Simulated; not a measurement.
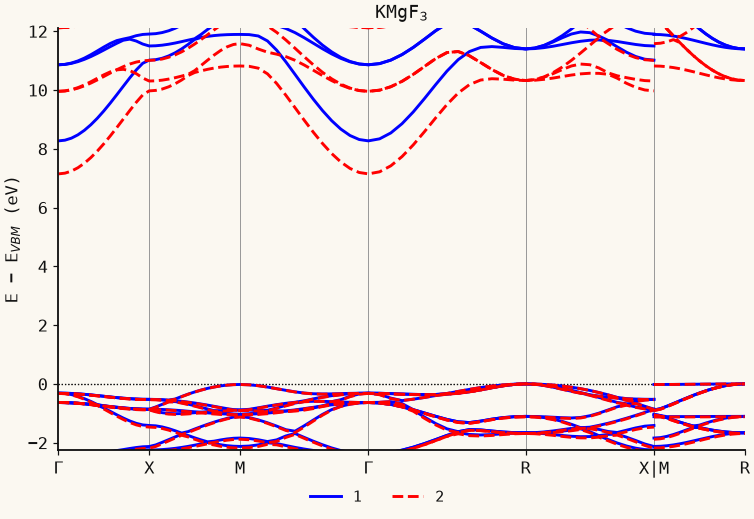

Band structures of cubic perovskite-type KMgF3, space group Pm-3m, 5 atoms in the cell (cubic a = 3.986 Å), by two methods on the same cell. Each is counted from its own valence-band top.

### Which curve is which? The methods: r2SCAN, PBEsol.

1 is r2SCAN; 2 is PBEsol. r2SCAN gives a gap of 8.27 eV along the path and PBEsol gives a gap of 7.15 eV along the path.

Settings. r2SCAN: built-in PAW, no spin polarisation, no spin-orbit coupling, 7×7×7 k mesh, 500 eV cutoff, Fermi-Dirac smearing of 0.05 eV. PBEsol: built-in PAW, no spin polarisation, no spin-orbit coupling, 7×7×7 k mesh, 420 eV cutoff, Fermi-Dirac smearing of 0.05 eV.

The PAW data sets were made with another functional. LDA, GGA and most meta-GGA functionals understate gaps.

Wall times with 5 atoms in the input: PBEsol band structure, 2.1 s; r2SCAN band structure, 5.1 s. They ran on 2 threads of Intel Xeon 6975P-C (Granite Rapids). This isn't a like-for-like benchmark. The hosts were shared, so the times are rough. The program was a development build.
